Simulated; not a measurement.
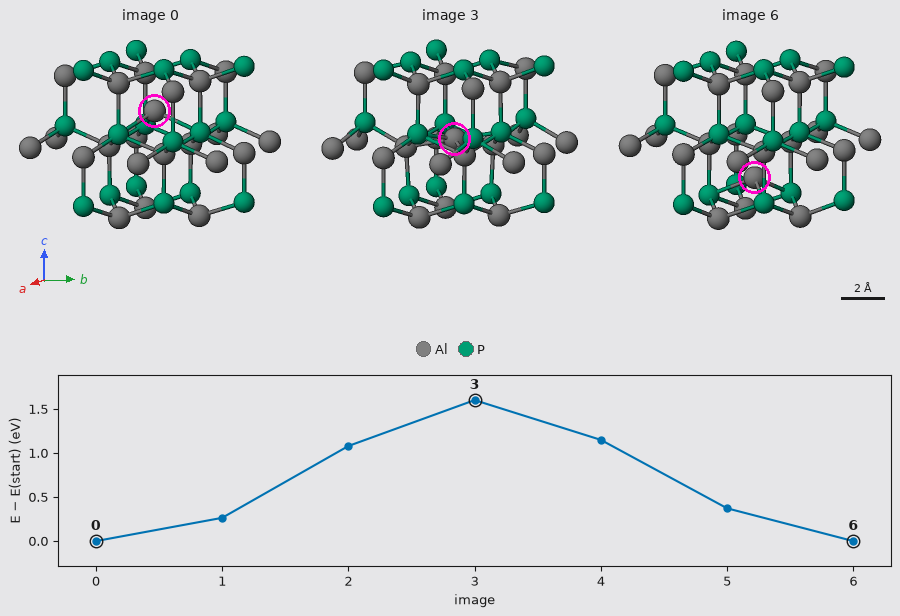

A search for the minimum-energy path of a defect cell of composition Al17P16 (33 atoms in the cell) by the nudged elastic band. Images are numbered from 0 (start) to 6 (end). Style: ball-and-stick. Shown: the atoms within 5.8 Å of the middle of the path, slightly off an axis. The moving atom is ringed, with any periodic copies. Bonds to atoms that aren't drawn are left out.

All numbers below come from DFT PBEsol, scalar-relativistic, plane waves, PAW. Set-up: plane-wave cutoff 420 eV; k-point mesh 2 × 2 × 2; Gaussian smearing 0.02 eV; 5 movable images; climbing image.

**Read off the barrier and say what moves.**

The barrier is about 1.60 eV in both directions, with image 3 at the top; the ends have the same energy. An Al atom travels furthest, 3.17 Å from end to end, along −c, on a straight line. At the highest image its nearest neighbour (P) is 2.36 Å away, against 2.45 Å at the start, and the surrounding atoms stand up to 0.18 Å off the mean of their end positions. The band converged in 6 iterations, with a climbing image at the top.

Limits of the set-up: the k-point mesh may be coarse for a cell with partly filled bands; the periodic images lie only 7.7 Å apart, so the values are limited by the cell's size.

Cost: 3.7 min on 4 threads of INTEL(R) XEON(R) PLATINUM 8581C CPU @ 2.10GHz (Emerald Rapids) (shared host), peak memory 3.6 GiB.
